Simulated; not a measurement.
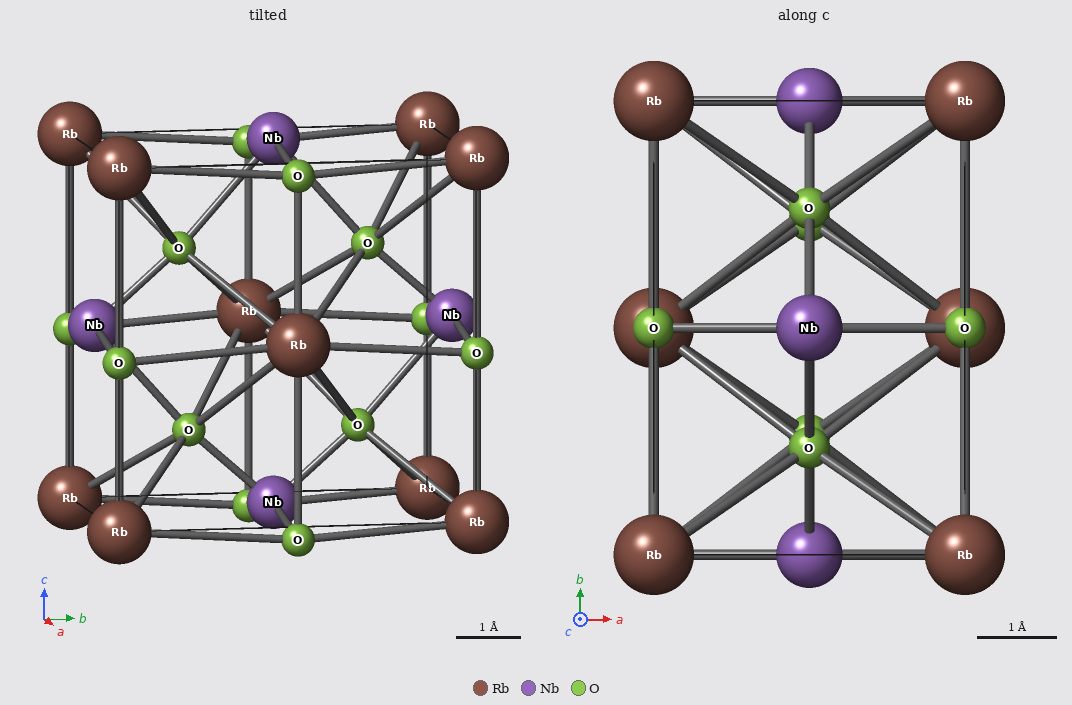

Structure drawing (ball-and-stick), viewed slightly off an axis and along the c axis. The outline marks the conventional unit cell. Cell: a = 3.96 Å, b = 5.78 Å, c = 5.82 Å, α = 90.00°, β = 90.00°, γ = 90.00°.

The model is a measured structure from the Crystallography Open Database, scaled to 97.9 % of the listed volume; its atoms and cell weren't optimised. It went into a calculation with the program.

> What is this?

It has the composition RbNbO3. It belongs to space group Amm2 (No. 38) and has a base-centred orthorhombic lattice. Cell content 2 Rb, 2 Nb, 6 O; Z = 2. With all contacts inside bonding distance counted, the coordination numbers are Rb 12, Nb 6 and O 6.

Run with DFT, PAW plane waves, r2SCAN and these settings: 500 eV cutoff, k-points about 0.26 Å⁻¹ apart, Fermi-Dirac smearing of 0.028 eV, no spin polarisation.

> What is the electronic character?

A semiconductor at this level, with a gap of 2.93 eV on the k-mesh.

> How charged are the atoms, by the Bader scheme?

Rb +0.83 e; Nb +2.81 e; O -1.25 to -1.19 e.

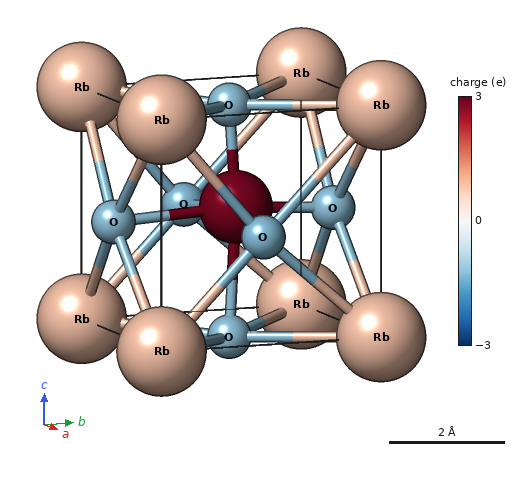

The atoms coloured by those charges. The run's cell of 5 atoms is drawn, so axes and origin can differ from the first picture.

> Can this geometry be taken as optimised?

No. The largest force is 0.99 eV/Å, on Nb. The pressure is 6.3 GPa, so the cell would expand. The stress isn't hydrostatic: its largest component is 8.6 GPa in size.

The run behind this (5 atoms in its input) needed 46 s of wall time on one thread (processor not recorded). The program was a development build.
